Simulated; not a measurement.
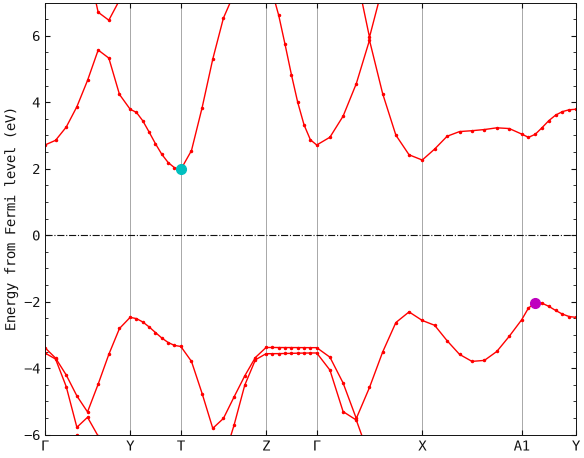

Describe the figure.

Band structure of BN, space group Fmm2 (No. 42), 2 atoms in the primitive cell, strain z of −0.04 (a = 4.07 Å, b = 2.43 Å, c = 3.71 Å, α = 79.99°, β = 35.99°, γ = 64.02°). Level of theory: PBE, all-electron LAPW, no spin polarisation, no spin-orbit coupling, 13×13×13 k mesh, Fermi-Dirac smearing of 0.05 eV. Energies are counted from the Fermi level. The path runs straight from each named point to the next.

The material is gapped. The gap along this path is 4.01 eV and indirect, from the valence-band top between A1 and Y to the conduction-band bottom at T; the smallest direct gap is 4.72 eV, between Γ and X. The direct gaps are 5.32 eV at T, 4.82 eV at X and 6.09 eV at Γ.

LDA, GGA and most meta-GGA functionals understate gaps. The cell is at 19 GPa in this functional. Most measured crystals of this composition in the Crystallography Open Database have another space group (No. 194). In reduced coordinates of the cell that was run, Y is (−0.5, −0.5, 0), T is (−1, −0.5, −0.5), Z is (−0.5, 0, −0.5), X is (0, −0.373, −0.373) and A1 is (−0.5, −0.691, −0.191).

Time and hardware: the PBE band structure behind this (2 atoms in its input) took 57 s (wall time) on one thread of Arm Neoverse V2, with a peak memory of 0.61 GiB. Launch command: `dft run input.yaml --threads 1 --pin off --max-ram 3072MiB --backend cpu --events-out ev --progress --plain --runs-dir out`. The host was shared with other jobs. The program was a development build.
